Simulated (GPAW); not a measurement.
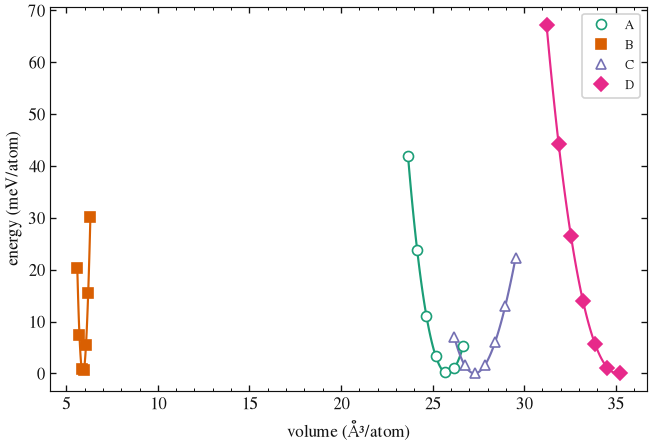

The figure shows the energy against volume, with one curve for each compound, for BN, CuI, HgTe and InP (all in space group F-43m (No. 216)). The labels are replaced by letters.

Computed with GPAW 26.7.0: PAW DFT in plane waves, on a grid or in atomic orbitals, no spin polarisation; energies at scaled volumes of the given cell, shape and fractions fixed, counted from the fit's minimum, third-order Birch-Murnaghan fit. Level: PBE with D3.

occupations Fermi–Dirac; smearing width 0.05 eV; potentials GPAW PAW data sets (gpaw data 1.2.1).

Which letter stands for which compound?

Answer. A: InP; B: BN; C: CuI; D: HgTe.

Limits of the calculation: the fit and the printed pressures may not fully agree, or the minimum may lie near the end of the range (HgTe); spin-orbit coupling left out, heavy elements (HgTe).

Time and hardware: 4 timed runs behind this (PBE+D3 equation of state; inputs of 2 atoms) took 61 s to 1.8 min of wall time each, on one thread of Arm Neoverse V1 or Arm Neoverse V2. The hosts were shared with other jobs, which can slow a run.
